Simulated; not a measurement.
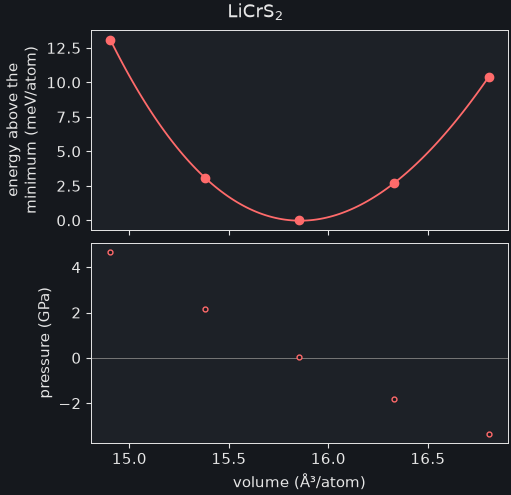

Computed with an electronic-structure code: third-order Birch-Murnaghan fit to density functional energies at scaled volumes of the given relaxed cell, shape and atoms relaxed at each volume; energies count from the fitted minimum; plane waves with PAW datasets, Γ-centred k mesh. Level: r2SCAN, collinear spin. The state reached is ferromagnetic.

wave cutoff 500 eV; k mesh 9×9×6; occupations Gaussian; smearing width 0.02 eV.

Cell as given: a = 3.496 Å, b = 3.496 Å, c = 5.991 Å, α = 90.00°, β = 90.00°, γ = 120.00°; 4 atoms.

Figure. Energy above the minimum and pressure against volume for LiCrS₂, space group P-3m1 (No. 164).

A third-order Birch–Murnaghan fit gives V0 = 15.86 Å³/atom, B0 = 65.5 GPa and B′ = 4.4. The energy above the minimum is 13.1 meV/atom at volume 14.903 Å³/atom and 10.4 meV/atom at 16.806 Å³/atom; the lowest computed point is at volume 15.855 Å³/atom (0.0 meV/atom). The pressure falls from 4.67 GPa at volume 14.903 Å³/atom to −3.34 GPa at 16.806 Å³/atom, and changes sign near 15.86 Å³/atom.

Caveats: another magnetic order may lie lower; odd k mesh can miss points on the zone edge; state may not be the lowest.

Wall time of the runs with 4 atoms in the input, where recorded: r2SCAN fixed-volume relaxation (4 runs), 63 to 75 s each; r2SCAN cell relaxation, 2 min. They ran on one thread of Intel Xeon Platinum 8559C (Emerald Rapids). Each time covers all that its run computed. The hosts were shared, and the program was a development build.
